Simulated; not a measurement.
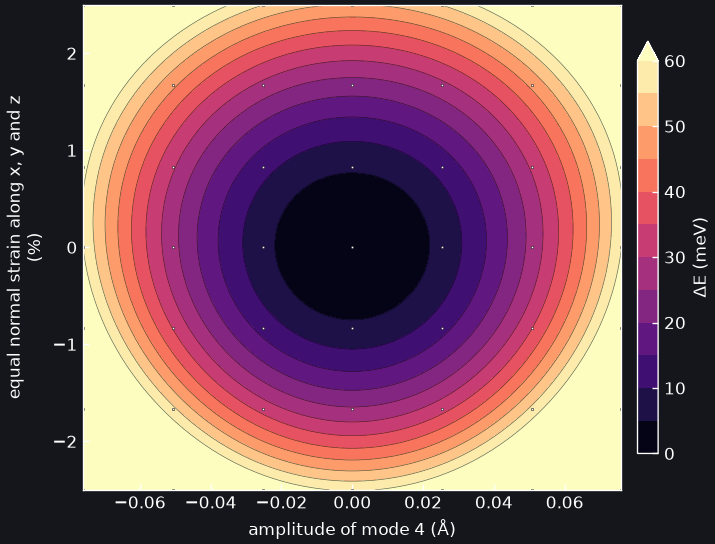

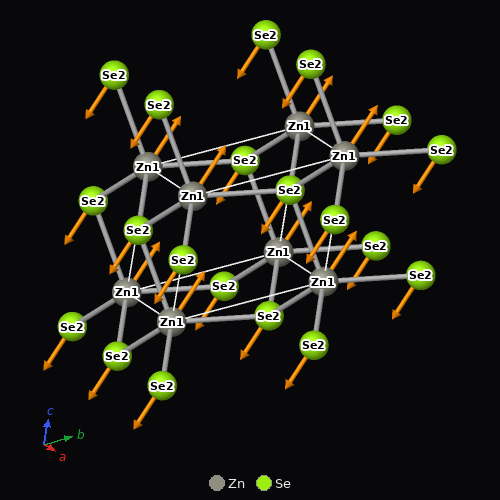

Energy landscape of ZnSe (F-43m, No. 216; 2 atoms in the cell). The energy is mapped over a normal mode and a strain (zone-centre modes of the 2-atom cell of this scan). Coordinates scanned: (1) amplitude of mode 4 (218 cm⁻¹), largest displacement in the unstrained cell; (2) equal normal strain along x, y and z. Nothing is relaxed (the pattern is fixed in fractional coordinates). The grid has 7 × 7 points; 28 points were computed and 21 follow by symmetry. Points are written as (first, second). Energies are in meV per cell, from the lowest grid point. Computed with DFT LDA, scalar-relativistic, plane waves, PAW. Settings: cutoff 520 eV, k-mesh 8×8×8, gaussian smearing 0.05 eV, no spin polarisation.

In the figure: filled contours, dots at the grid points, one colour for all values above the top of the scale. Between grid points the surface is interpolated. The second picture is the structure at the lowest point

> Describe this landscape.

The lowest grid point is at (0.000 Å, 0.00 %). No other kind of well shows on this grid. The highest grid point, (−0.076 Å, −2.50 %), lies 133 meV above the lowest. The gap on the k-mesh is 1.2 eV at the lowest point and runs from 0.8 to 1.6 eV over the map.

The input of one point:

```yaml
crystal:
  lattice:
    - [0.0, 2.7836096652, 2.7836096652]
    - [2.7836096652, 0.0, 2.7836096652]
    - [2.7836096652, 2.7836096652, 0.0]
  atoms:
    - { symbol: Zn, position: [0.0, 0.0, 0.0] }
    - { symbol: Se, position: [0.75, 0.75, 0.75] }
basis:
  ecutwfc: 520.0
kpoints:
  mp_grid: { grid: [8, 8, 8] }
hamiltonian:
  xc: lda
  pseudopotentials: { kind: paw, paw: { folder: soft_1 } }
scf:
  occupations: { method: gaussian, width: 0.05 }
output:
  forces: true
  stress: true
  eigenvalues: true
  write_density: true
  write_potential: true
  elf: true
  volumetric_format: npy
```

Time for the 28 points that were run: 8.8 min on 1 thread of Arm Neoverse N1, with other jobs on the host.
